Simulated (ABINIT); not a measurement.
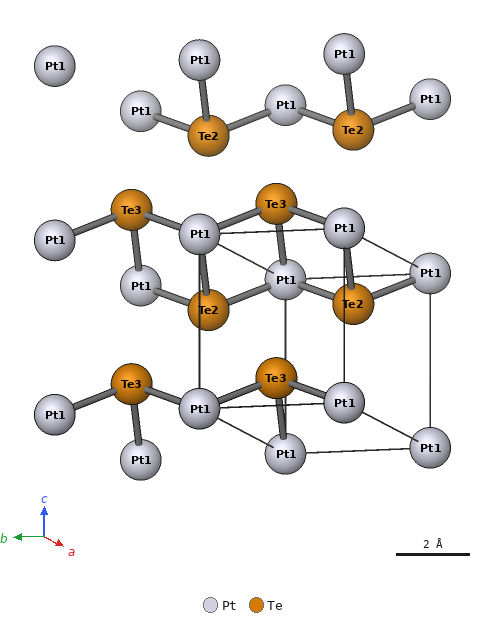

The input geometry (ball-and-stick view of the cell of the calculation, repeated 1 × 2 × 2, seen at an oblique angle; atoms are numbered from 1 in the order of the input). Near neighbours in the crystal (not all of them lie inside the picture): Pt has 6 Te at 2.66 Å; Te has 3 Pt at 2.66 Å.

# Single-point calculation of PtTe$_{2}$

System: PtTe$_{2}$ (P-3m1, 3 atoms in the cell).
Method: Kohn-Sham DFT of a periodic cell, r2SCAN, JTH PAW PBE v2.0, no spin polarisation (ABINIT 10.8.3).

The structure derives from an entry of the Crystallography Open Database.

What the program printed:
```
.Version 10.8.3 of ABINIT
 Symmetries : space group P-3 m 1 (#164); Bravais hP (primitive hexag.)
================================================================================
 Values of the parameters that define the memory need of the present run
     intxc =       0    ionmov =       0      iscf =      17    lmnmax =      18
     lnmax =       6     mgfft =      40  mpssoang =       3    mqgrid =    3001
     natom =       3  nloc_mem =       2    nspden =       1   nspinor =       1
    nsppol =       1      nsym =      12    n1xccc =       1    ntypat =       2
    occopt =       3   xclevel =       2
       mpw =        1941          nfft =       36000          nkpt =           6
 PAW method is used; the additional fine FFT grid is defined by:
   mgfftf=        60    nfftf =    121500
================================================================================
================================================================================

--------------------------------------------------------------------------------
------------- Echo of variables that govern the present computation ------------
--------------------------------------------------------------------------------
 -outvars: echo values of preprocessed input variables --------
            acell      7.5778017649E+00  7.5778017649E+00  9.8284655808E+00 Bohr
              amu      1.95080000E+02  1.27600000E+02
             ecut      1.90000000E+01 Hartree
           enunit           1
              ixc     -497498
         kptrlatt        3    0    0      0    3    0      0    0    2
          kptrlen      1.96569312E+01
            natom           3
            nband          15
            ngfft          30      30      40
          ngfftdg          45      45      60
             nkpt           6
            nstep         100
             nsym          12
           ntypat           2
           occopt           3
        pawecutdg      3.80000000E+01 Hartree
         pawxcdev           0
        prtebands           0
           prteig           0
          prtkden           1
           prtpot           1
         prtvclmb           1
           prtvha           1
            prtwf           0
            rprim      1.0000000000E+00  0.0000000000E+00  0.0000000000E+00
                      -5.0000000000E-01  8.6602540380E-01  0.0000000000E+00
                       0.0000000000E+00  0.0000000000E+00  1.0000000000E+00
          spgroup         164
           tolvrs      1.00000000E-07
           tsmear      1.83746611E-03 Hartree
            typat      1  2  2
          usekden           1
           useylm           1
           xangst      0.0000000000E+00  0.0000000000E+00  0.0000000000E+00
                       2.0050000000E+00  1.1575872897E+00  3.9007500000E+00
                      -3.8753575788E-16  2.3151745795E+00  1.3002500000E+00
            xcart      0.0000000000E+00  0.0000000000E+00  0.0000000000E+00
                       3.7889008824E+00  2.1875229445E+00  7.3713491856E+00
                      -7.3233644639E-16  4.3750458889E+00  2.4571163952E+00
             xred      0.0000000000E+00  0.0000000000E+00  0.0000000000E+00
                       6.6666666667E-01  3.3333333333E-01  7.5000000000E-01
                       3.3333333333E-01  6.6666666667E-01  2.5000000000E-01
            znucl       78.00000   52.00000

================================================================================

 chkinp: Checking input parameters for consistency.

================================================================================
== DATASET  1 ==================================================================

--- !DatasetInfo
iteration_state: {dtset: 1, }
dimensions: {natom: 3, nkpt: 6, mband: 15, nsppol: 1, nspinor: 1, nspden: 1, mpw: 1941, }
cutoff_energies: {ecut:  19.0, pawecutdg:  38.0, }
electrons: {nelect:   2.20000000E+01, charge:   0.00000000E+00, occopt:   3.00000000E+00, tsmear:   1.83746611E-03, }
meta: {optdriver: 0, ionmov: 0, optcell: 0, iscf: 17, paral_kgb: 0, }
...

 Real(R)+Recip(G) space primitive vectors, cartesian coordinates (Bohr,Bohr^-1):
 R(1)=  7.5778018  0.0000000  0.0000000  G(1)=  0.1319644  0.0761897  0.0000000
 R(2)= -3.7889009  6.5625688  0.0000000  G(2)=  0.0000000  0.1523794  0.0000000
 R(3)=  0.0000000  0.0000000  9.8284656  G(3)=  0.0000000  0.0000000  0.1017453
 Unit cell volume ucvol=  4.8876808E+02 bohr^3
 Angles (23,13,12)=  9.00000000E+01  9.00000000E+01  1.20000000E+02 degrees

 Coarse grid specifications (used for wave-functions):

 getcut: wavevector=  0.0000  0.0000  0.0000  ngfft=  30  30  40
         ecut(hartree)=     19.000   => boxcut(ratio)=   2.01910

 Fine grid specifications (used for densities):

 getcut: wavevector=  0.0000  0.0000  0.0000  ngfft=  45  45  60
         ecut(hartree)=     38.000   => boxcut(ratio)=   2.09244

--- Pseudopotential description ------------------------------------------------
- pspini: atom type   1  psp file is ./Pt.GGA_PBE-JTH.xml
 Pseudopotential format is: paw10
 basis_size (lnmax)=  6 (lmn_size= 18), orbitals=   0   0   1   1   2   2
 Spheres core radius: rc_sph= 2.51621648
 Shapefunction is SIN type: shapef(r)=[sin(pi*r/rshp)/(pi*r/rshp)]**2
 Radius for shape functions =  2.25451594
 Compensation charge density is not taken into account in XC energy/potential

- pspini: atom type   2  psp file is ./Te.GGA_PBE-JTH.xml
 Pseudopotential format is: paw10
 basis_size (lnmax)=  4 (lmn_size=  8), orbitals=   0   0   1   1
 Spheres core radius: rc_sph= 2.31107438
 Shapefunction is SIN type: shapef(r)=[sin(pi*r/rshp)/(pi*r/rshp)]**2
 Radius for shape functions =  2.10488624
 Compensation charge density is not taken into account in XC energy/potential

   5.54887579E+03                                ecore*ucvol(ha*bohr**3)
--------------------------------------------------------------------------------

================================================================================

--- !BeginCycle
iteration_state: {dtset: 1, }
solver: {iscf: 17, nstep: 100, nline: 4, wfoptalg: 10, }
tolerances: {tolvrs: 1.00E-07, }
...

     iter   Etot(hartree)      deltaE(h)  residm     nres2
 ETOT  1   50.156638632744     5.016E+01 5.879E-02 1.027E+01
 ETOT  2   50.186309870284     2.967E-02 6.384E-03 8.563E+00
 ETOT  3   50.241903646634     5.559E-02 3.296E-03 6.485E-01
 ETOT  4   50.229576482816    -1.233E-02 6.096E-04 2.359E-01
 ETOT  5   50.229051618206    -5.249E-04 1.213E-04 6.868E-03
 ETOT  6   50.229018618205    -3.300E-05 7.643E-05 6.181E-04
 ETOT  7   50.229003854702    -1.476E-05 2.005E-05 3.183E-04
 ETOT  8   50.229003611361    -2.433E-07 2.283E-05 2.935E-04
 ETOT  9   50.229003713780     1.024E-07 6.236E-06 1.452E-04
 ETOT 10   50.229003540534    -1.732E-07 6.900E-06 2.787E-05
 ETOT 11   50.229003417497    -1.230E-07 2.915E-06 2.047E-06
 ETOT 12   50.229003370604    -4.689E-08 2.124E-06 4.726E-08

 At SCF step   12       nres2   =  4.73E-08 < tolvrs=  1.00E-07 =>converged.

Result for kinetic energy density :

--------------------------------------------------------------------------------
 Total kinetic energy density [Ha/Bohr^3]
)     Maximum=    3.2062E-01  at reduced coord.    0.9556    0.8889    0.9500
)     Minimum=    1.4642E-03  at reduced coord.    0.0000    0.0000    0.0000
   Integrated=    1.2833E+01
--------------------------------------------------------------------------------

 Cartesian components of stress tensor (hartree/bohr^3)
  sigma(1 1)= -2.72636944E-04  sigma(3 2)=  0.00000000E+00
  sigma(2 2)= -2.72636945E-04  sigma(3 1)=  0.00000000E+00
  sigma(3 3)= -3.39992718E-04  sigma(2 1)=  0.00000000E+00

--- !ResultsGS
iteration_state: {dtset: 1, }
comment   : Summary of ground state results
lattice_vectors:
- [  7.5778018,   0.0000000,   0.0000000, ]
- [ -3.7889009,   6.5625688,   0.0000000, ]
- [  0.0000000,   0.0000000,   9.8284656, ]
lattice_lengths: [   7.57780,    7.57780,    9.82847, ]
lattice_angles: [ 90.000,  90.000, 120.000, ] # degrees, (23, 13, 12)
lattice_volume:   4.8876808E+02
convergence: {deltae: -4.689E-08, res2:  4.726E-08, residm:  2.124E-06, diffor: null, }
etotal    :   5.02290034E+01
entropy   :   0.00000000E+00
fermie    :  -1.42497215E-01
cartesian_stress_tensor: # hartree/bohr^3
- [ -2.72636944E-04,   0.00000000E+00,   0.00000000E+00, ]
- [  0.00000000E+00,  -2.72636945E-04,   0.00000000E+00, ]
- [  0.00000000E+00,   0.00000000E+00,  -3.39992718E-04, ]
pressure_GPa:   8.6818E+00
xred      :
- [  0.0000E+00,   0.0000E+00,   0.0000E+00, Pt]
- [  6.6667E-01,   3.3333E-01,   7.5000E-01, Te]
- [  3.3333E-01,   6.6667E-01,   2.5000E-01, Te]
cartesian_forces: # hartree/bohr
- [ -3.79022175E-28,  -2.18828555E-28,  -1.15648232E-18, ]
- [  7.58044349E-28,   1.75062844E-27,  -1.51315333E-02, ]
- [ -3.79022175E-28,  -1.53179988E-27,   1.51315333E-02, ]
force_length_stats: {min:   1.15648232E-18, max:   1.51315333E-02, mean:   1.00876889E-02, }
...

 Integrated electronic density in atomic spheres:
 ------------------------------------------------
 Atom  Sphere_radius  Integrated_density
    1        2.51622          8.75830930
    2        2.31107          3.13347850
    3        2.31107          3.13347850

================================================================================

 ----iterations are completed or convergence reached----

 Mean square residual over all n,k,spin=   34.801E-09; max=  21.245E-07
 reduced coordinates (array xred) for    3 atoms
       0.000000000000      0.000000000000      0.000000000000
       0.666666666667      0.333333333333      0.750000000000
       0.333333333333      0.666666666667      0.250000000000
 rms dE/dt=  7.0107E-02; max dE/dt=  1.4872E-01; dE/dt below (all hartree)
    1       0.000000000000      0.000000000000      0.000000000000
    2      -0.000000000000     -0.000000000000      0.148719754389
    3       0.000000000000      0.000000000000     -0.148719754389

 cartesian coordinates (angstrom) at end:
    1      0.00000000000000     0.00000000000000     0.00000000000000
    2      2.00500000000000     1.15758728974600     3.90075000000000
    3     -0.00000000000000     2.31517457949200     1.30025000000000

 cartesian forces (hartree/bohr) at end:
    1     -0.00000000000000    -0.00000000000000    -0.00000000000000
    2      0.00000000000000     0.00000000000000    -0.01513153331672
    3     -0.00000000000000    -0.00000000000000     0.01513153331672
 frms,max,avg= 7.1330732E-03 1.5131533E-02   0.000E+00  0.000E+00  0.000E+00 h/b

 cartesian forces (eV/Angstrom) at end:
    1     -0.00000000000000    -0.00000000000000    -0.00000000000000
    2      0.00000000000000     0.00000000000000    -0.77809472776027
    3     -0.00000000000000    -0.00000000000000     0.77809472776027
 frms,max,avg= 3.6679737E-01 7.7809473E-01   0.000E+00  0.000E+00  0.000E+00 e/A
 length scales=  7.577801764890  7.577801764890  9.828465580846 bohr
              =  4.010000000000  4.010000000000  5.201000000000 angstroms
 Fermi (or HOMO) energy (eV) =  -3.87755   Average Vxc (eV)= -11.02296
 Eigenvalues (   eV  ) for nkpt=   6  k points:
 kpt#   1, nband= 15, wtk=  0.05556, kpt=  0.0000  0.0000  0.0000 (reduced coord)
 -18.64235  -14.85945  -10.98484  -10.21160  -10.21160   -8.06269   -8.06269   -6.69907
  -4.39753   -4.39753   -2.55892   -2.55892   -2.27414   -0.65775    1.17877
 prteigrs : prtvol=0 or 1, do not print more k-points.

--- !EnergyTerms
iteration_state     : {dtset: 1, }
comment             : Components of total free energy in Hartree
kinetic             :  1.28331363043404E+01
hartree             :  8.24911917458793E+00
xc                  : -1.05762595340809E+01
Ewald energy        : -4.09725226013039E+01
psp_core            :  1.13527786598233E+01
local_psp           : -2.44202615591366E+01
PAW spherical_terms :  9.37637858099908E+01
internal            :  5.02297762542211E+01
'-kT*entropy'       : -4.59530505031972E-04
total_energy        :  5.02293167237161E+01
total_energy_eV     :  1.36680933824075E+03
...

--- !EnergyTermsDC
iteration_state     : {dtset: 1, }
comment             : '"Double-counting" decomposition of free energy'
band_energy         : -7.73573343720156E+00
Ewald energy        : -4.09725226013039E+01
psp_core            :  1.13527786598233E+01
xc_dc               : -9.12922228179739E+00
PAW spherical_terms :  9.67141625615884E+01
internal            :  5.02294629011089E+01
'-kT*entropy'       : -4.59530505031972E-04
total_energy_dc     :  5.02290033706039E+01
total_energy_dc_eV  :  1.36680081146818E+03
...

--- !EnergyTermsWithPAWCore
iteration_state     : {dtset: 1, }
comment             : 'Components of total free energy, including PAW core contributions'
Total energy        : -3.20045990694914E+04
Total energy DC     : -3.20045993828445E+04
Total energy (eV)   : -8.70889506927695E+05
Total energy DC (eV): -8.70889515454467E+05
...

 Cartesian components of stress tensor (hartree/bohr^3)
  sigma(1 1)= -2.72636944E-04  sigma(3 2)=  0.00000000E+00
  sigma(2 2)= -2.72636945E-04  sigma(3 1)=  0.00000000E+00
  sigma(3 3)= -3.39992718E-04  sigma(2 1)=  0.00000000E+00

-Cartesian components of stress tensor (GPa)         [Pressure=  8.6818E+00 GPa]
- sigma(1 1)= -8.02125583E+00  sigma(3 2)=  0.00000000E+00
- sigma(2 2)= -8.02125585E+00  sigma(3 1)=  0.00000000E+00
- sigma(3 3)= -1.00029311E+01  sigma(2 1)=  0.00000000E+00

== END DATASET(S) ==============================================================
================================================================================

 -outvars: echo values of variables after computation  --------
            acell      7.5778017649E+00  7.5778017649E+00  9.8284655808E+00 Bohr
           etotal      5.0229003371E+01
            fcart     -3.7902217474E-28 -2.1882855461E-28 -1.1564823173E-18
                       7.5804434949E-28  1.7506284369E-27 -1.5131533317E-02
                      -3.7902217474E-28 -1.5317998823E-27  1.5131533317E-02
            rprim      1.0000000000E+00  0.0000000000E+00  0.0000000000E+00
                      -5.0000000000E-01  8.6602540380E-01  0.0000000000E+00
                       0.0000000000E+00  0.0000000000E+00  1.0000000000E+00
           strten     -2.7263694418E-04 -2.7263694501E-04 -3.3999271771E-04
                       0.0000000000E+00  0.0000000000E+00  0.0000000000E+00
           xangst      0.0000000000E+00  0.0000000000E+00  0.0000000000E+00
                       2.0050000000E+00  1.1575872897E+00  3.9007500000E+00
                      -3.8753575788E-16  2.3151745795E+00  1.3002500000E+00
             xred      0.0000000000E+00  0.0000000000E+00  0.0000000000E+00
                       6.6666666667E-01  3.3333333333E-01  7.5000000000E-01
                       3.3333333333E-01  6.6666666667E-01  2.5000000000E-01
 Calculation completed.
```

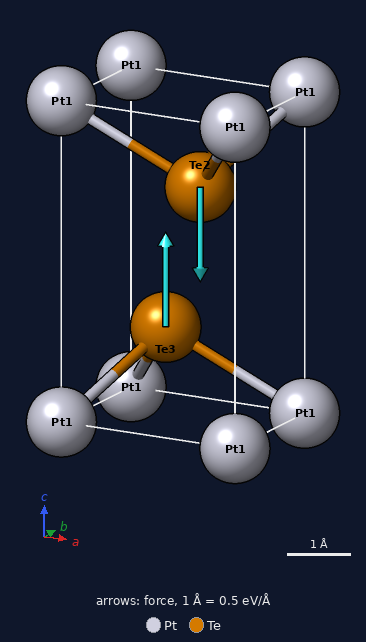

Forces on the atoms as teal arrows (ball-and-stick view of the cell of the calculation, seen slightly off an axis; atoms are numbered from 1 in the order of the input). The largest act on Te2, Te3 (0.78 eV/Å). 

This output came from the following input.

Input:
```
# Pseudopotentials
pp_dirpath "./"
pseudos "Pt.GGA_PBE-JTH.xml, Te.GGA_PBE-JTH.xml"

# Structure
acell 4.01 4.01 5.201 Angstrom
rprim
     1.0000000000     0.0000000000     0.0000000000
    -0.5000000000     0.8660254038     0.0000000000
     0.0000000000     0.0000000000     1.0000000000
ntypat 2
znucl 78 52
natom 3
typat 1 2 2
xred
     0.0000000000     0.0000000000     0.0000000000
     0.6666666667     0.3333333333     0.7500000000
     0.3333333333     0.6666666667     0.2500000000

# Plane-wave basis
ecut 517.016339 eV
pawecutdg 38.0

# k points
kptopt 1
ngkpt 3 3 2
nshiftk 1
shiftk 0.0 0.0 0.0

# Exchange and correlation
ixc -497498
usekden 1
pawxcdev 0

# Bands and occupations
nband 15
occopt 3
tsmear 0.05 eV

# SCF cycle
nstep 100
tolvrs 1.0e-7

# Output
iomode 3
prtwf 0
prteig 0
prtebands 0
enunit 1
prtden 1
prtvha 1
prtvclmb 1
prtpot 1
```

Command:
```bash
abinit run.abi > log 2>&1
```

Results in brief:

| quantity | value |
| --- | --- |
| outcome | converged |
| space group (tolerance 0.01 Å) | P-3m1 (164) |
| electrons treated | 22 |
| free energy | 1366.8008 eV |
| Fermi energy | −3.878 eV |
| gap on the k-point mesh | none (metallic) |
| pressure | 8.68 GPa |
| largest force (length of the vector) | 0.778 eV/Å |
| hardware | 1 thread of Arm Neoverse V1, 24 GiB of memory available, shared host |
| wall time | 39 s |
| peak memory | 0.16 GiB |

Notes:

Spin–orbit coupling is left out, which matters for Pt. The k-point mesh may be coarse for a cell of this size, so the results may not be converged.
